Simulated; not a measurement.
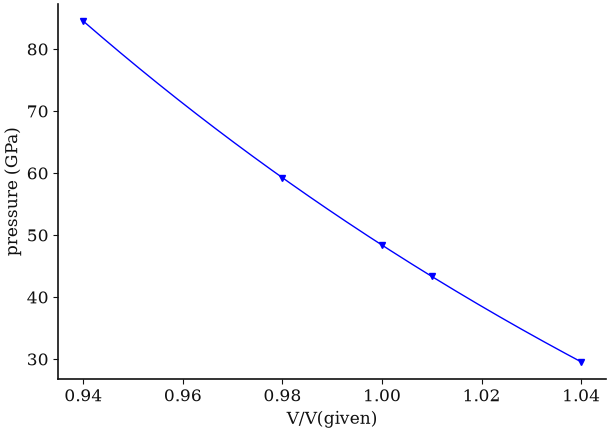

Plotted: pressure against V/V(given).

How it was computed, with an electronic-structure code: periodic Kohn-Sham DFT of a crystal at fixed atoms, scaled to the stated factor times the given cell; pressure positive in compression. Level: PBEsol.

Q: For which of these solids was it computed?
A. SiC, P6_3mc (No. 186), 10.3 Å³/atom
B. RbScS₂, R-3m (No. 166), 24.0 Å³/atom
C. TaN, P6_3/mmc (No. 194), 9.9 Å³/atom

A: C, TaN: pressure from 29.6 GPa to 84.5 GPa. The others give: SiC, pressure from −7.9 GPa to 15.7 GPa; RbScS₂, pressure from −4.040 GPa to 1.321 GPa.

For RbScS₂, limits of the calculation: the atomic fractions, and in a volume scan the shape, are frozen while scaling, which makes layered, chain and framework solids too stiff.

For SiC, limits of the calculation: the atomic fractions, and in a volume scan the shape, are frozen while scaling, which makes layered, chain and framework solids too stiff.

For TaN, limits of the calculation: PAW files made with PBE; field gradient without spin-orbit coupling on heavy atoms; no gap: field gradients move with the k mesh; no spin-orbit coupling on heavy atoms; the volumes run don't bracket the minimum of the energy, so any equilibrium value is extrapolated; the atomic fractions, and in a volume scan the shape, are frozen while scaling, which makes layered, chain and framework solids too stiff.

Time and hardware: 14 timed runs behind this (inputs of 4 atoms) needed 2.4 to 37 s of wall time each (median 14 s), on one thread of AMD EPYC 7R43 (Zen 3) or Intel Xeon 6975P-C (Granite Rapids). Launch command of the longest: `dft run input.yaml --threads 1 --pin off --max-ram 4096MiB --backend cpu --events-out ev --progress --plain --runs-dir out`. The hosts were shared, so the times are rough. The program was a development build.
